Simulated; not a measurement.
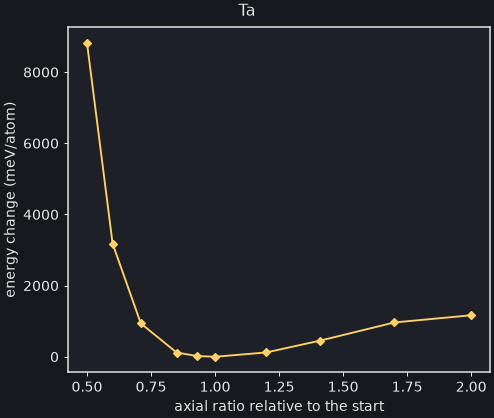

Plotted: energy change against relative axial ratio for Ta, space group Im-3m (No. 229).

Structure:
```yaml
crystal:
  lattice:
    - [-1.65128, 1.65128, 1.65128]
    - [1.65128, -1.65128, 1.65128]
    - [1.65128, 1.65128, -1.65128]
  atoms:
    - { symbol: Ta, position: [0.00000, 0.00000, 0.00000] }
```

Method: deformation of a crystal at fixed volume, lengths along the axis scaled against those across it, fractional coordinates fixed, by plane-wave density functional theory with PAW datasets, free energies less that of the undisturbed cell; scalar-relativistic. Level: LDA, no spin polarisation.

```
       setting                                             value
   wave cutoff                                            420 eV
        k mesh                                          22×22×22
   occupations                                          Gaussian
smearing width                                           0.15 eV
       k shift                            (0, 0, 0) (mesh steps)
         start                                          as given
          path                                          trigonal
axis direction  (0.5774, 0.5774, 0.5774) (Cartesian unit vector)
```

### Where does the curve of the energy change have its lowest point?

The lowest computed point is at relative axial ratio 1.00 (0 meV/atom).

Limits of the calculation: atoms far too close at some points of the scan; reference crystal is not relaxed.

Cost: 10 of the runs behind this (LDA single point) took 3.2 to 17 s of wall time each (median 12 s), on one thread (processor not recorded). The program was a development build.
